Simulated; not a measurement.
Single-point calculation of FeO (part 1 of 2)

The run: single-point calculation of FeO (C2/m, 4 atoms in the cell). Method and program: DFT, PBE, plane waves, PAW, Ueff = 5.3 eV on Fe d, spin-polarised.

The structure derives from a Materials Project entry. Figures and captions count atoms from 1; the log counts them from 0 in places.

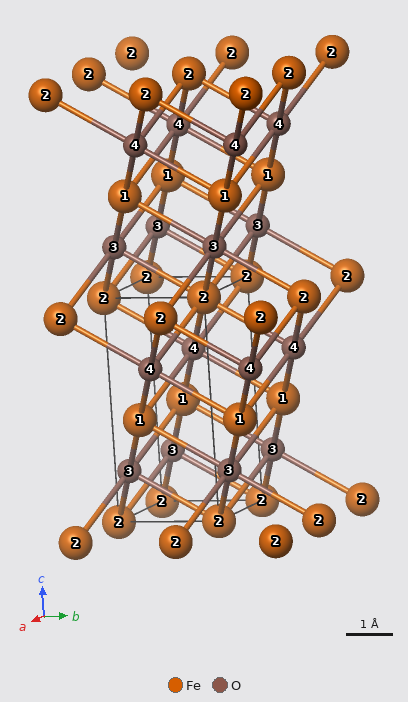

**Figure 1.** The structure as given in the input (ball-and-stick view of the reduced cell, repeated 2 × 2 × 2, seen slightly off an axis; atoms are numbered from 1 in the order of the input). Near neighbours in the crystal (not all of them lie inside the picture): Fe has 6 O at 2.07 to 2.29 Å; O has 6 Fe at 2.07 to 2.29 Å.

**Summary**

- outcome: converged
- space group (tolerance 0.01 Å): C2/m (12)
- electrons treated: 44
- free energy: −10091.8013 eV
- Fermi energy: 12.145 eV
- gap on the k-point mesh: 2.09 eV
- net moment of the cell: 0.00 μB
- integrated absolute moment: 7.57 μB
- pressure: 0.00 GPa
- largest force (length of the vector): under 0.001 eV/Å
- hardware: 1 thread of Arm Neoverse V2, 24 GiB of memory available, shared host
- wall time: 3.4 min
- peak memory: 1.6 GiB

Settings noted for this run: scf.eigensolver.kind set to davidson; scf.convergence.dr2_threshold set to 1e-06. Notes on the run: the SCF threshold is loose for the printed forces; the search outside the symmetry group is no proof of a minimum; the SCF threshold is looser than advised for the printed stress.

**Input file**
```yaml
crystal:
  lattice:
    - [2.6529277695, -1.6241161806, 0.0247333133]
    - [2.6529277695, 1.6241161806, 0.0247333133]
    - [-1.3147393356, 0.0, 5.0547185961]
  atoms:
    - { symbol: Fe, position: [0.5, 0.5, 0.5], spin: -3.75 }
    - { symbol: Fe, position: [0.0, 0.0, 0.0], spin: 3.75 }
    - { symbol: O, position: [0.75, 0.75, 0.25] }
    - { symbol: O, position: [0.25, 0.25, 0.75] }
basis:
  ecutwfc: 420
kpoints:
  mp_grid: { grid: [16, 16, 8] }
hamiltonian:
  xc: pbe
  hubbard: { sites: [{ species: Fe, l: d, u_eff: 5.3 }] }
scf:
  occupations: { method: gaussian, width: 0.1 }
  eigensolver: { kind: davidson }
  convergence: { dr2_threshold: 1.0e-06 }
output:
  forces: true
  eigenvalues: true
  stress: true
magnetization:
  spin_polarized: true
```

Launch command:
```bash
dft run input.yaml --threads 1 --pin off --max-ram 2560MiB --backend cpu --events-out ev --progress --plain --runs-dir out
```

**Output**
```
Warning: scf.convergence.dr2_threshold = 1e-6 eV is looser than this run's default, which is 1e-7 eV or tighter. The error in the forces grows as the threshold's square root, so leave the key out unless less accurate forces are enough
Warning: output.stress: scf.convergence.dr2_threshold = 1e-6 eV is looser than the 4e-10 eV advised for a printed stress (1e-10 eV for each atom of the cell: 4). What an SCF threshold leaves in a stress goes as its square root, and in the free energy as the threshold itself, and one threshold admits the most on a small cell: of the crystals measured, under no hybrid functional and no lock of the moments, on runs that ended without the residual-converged pass, on stresses that held no estimate of that error, the worst erred by over 100 MPa in a component at 1e-7 eV an atom and by under 5 at 1e-10. Set scf.convergence.dr2_threshold to 4e-10 eV or tighter. The threshold is an SCF's pass mark: one that does not reach it within its budget of iterations ends unconverged, or closes short of it on a stop that the run arms, and scf.convergence.dr2_threshold's page says what that costs each kind of run
Fe: projections on atomic orbitals take those of the free atom [Ne] 3s2 3p6 3d6 4s2, of charge +0.00 (hamiltonian.pseudopotentials.projection_atoms); the dataset's partial waves leave at most 1.1e-6 of an orbital's norm unspanned inside its sphere
O: projections on atomic orbitals take those of the free atom [He] 2s2 2p4, of charge +0.00 (hamiltonian.pseudopotentials.projection_atoms); the dataset's partial waves leave at most 1.9e-8 of an orbital's norm unspanned inside its sphere
Engine: dft, aarch64-unknown-linux-gnu
Pseudopotentials: kind: paw
Pseudopotential: Fe, paw, valence charge 16, recommended cutoff 420 eV (normal), Fe.paw
Pseudopotential: O, paw, valence charge 6, recommended cutoff 420 eV (normal), O.paw
Functional definition: PBE
  parameter kappa = 0.804
  parameter beta = 0.06672455060314922
  exchange = pbe_x(kappa = kappa, mu = beta*pi^2/3)
  correlation = pbe_c(beta = beta)
davidson cushion auto → off  (block headroom 9 ≥ Hubbard manifold empty extent 4; pin scf.eigensolver.cushion to override)
Crystal: 4 atoms, lattice volume = 43.664 Å³
Basis set: ecut = 420 eV, 845 PW (Γ), exchange–correlation on 48×48×72 points (8 copies of the dense FFT grid, shifted against one another)
Bands: 31, of which v1, the nominal top of the filled ones, is band 22 counted from 1 (21 counted from 0)
Symmetry: 4 space group operations
Space group: C2/m (ITA 12), of the structure as read, at distance tolerance 3.5e-5 Å
Magnetic group: BNS 12.63 (UNI 70), of the structure as read, at distance tolerance 3.5e-5 Å
k-points: 554 of 2048
Non-local potential: Fe, projectors of the file, l = 0: 3, l = 1: 2, l = 2: 3, l = 3: 1
Non-local potential: O, projectors of the file, l = 0: 2, l = 1: 2, l = 2: 1
PAW form: soft (Blöchl's): semilocal exchange-correlation on the pseudo side does not see the compensation charge
PAW one-centre angular grid: Fe, 590 points (default); XC on 64 Gauss nodes
PAW one-centre angular grid: O, 110 points (default); XC on 64 Gauss nodes
Initial density: superposition of atomic densities (chi_scale 0.1, normalization cell, long waves kept (reshape's long-wave potential 0.00 eV rms))
Starting moments: Σ|m| = 7.5 μB on 2 of 4 sites
Starting magnetic order: antiferromagnet; a translation exchanges its spin sublattices: spin-degenerate at every k-point
Initial wavefunctions: pseudopotential atomic-orbital guess
Functional: x = pbe(κ = 0.804, μ = 0.2195149727645171), c = pbe(β = 0.06672455060314922)
iter 1 solved again at ethr=2.85e-2 eV; its pass at ethr=1.00e-1 eV (dr2=1.25e1 eV) is discarded
```
